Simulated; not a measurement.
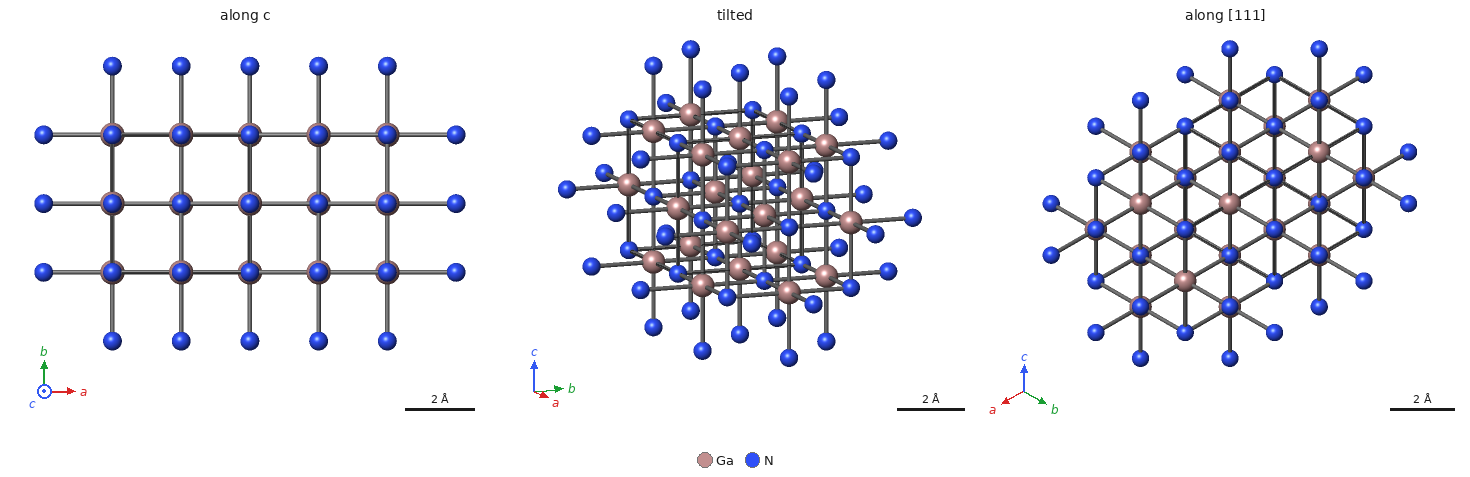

View along the c axis, slightly off an axis and along [111], drawn as a ball-and-stick model. The conventional unit cell (solid box) is repeated to 2×1×1 cells. Some atoms of the next cells are drawn as well.

- It has the composition GaN.
- Its lattice is face-centred cubic, its space group Fm-3m (No. 225).
- Structure type: rock salt (NaCl type).
- The cell has 8 atoms, namely 4 Ga, 4 N.
- Around each Ga lie six N in an octahedral arrangement at about 2.0 Å. About every N there are six Ga in an octahedral arrangement at about 2.0 Å.
- The bonds build a three-dimensional framework.

It goes back to a structure as deposited in the Crystallography Open Database. Earlier steps of the study may have refined or changed the cell and positions. The program was used for an electronic-structure calculation on it.

At this level of theory the cell isn't at rest (compressed, at 54 GPa), so its distances can differ from those at equilibrium, the more so the softer the solid.

Run time: the PBEsol single point behind this (2 atoms in its input) took 0.22 s of wall time on 8 threads of AMD EPYC 9R45 (Zen 5), with a peak memory of 0.37 GiB. The host was shared, and the program was a development build.
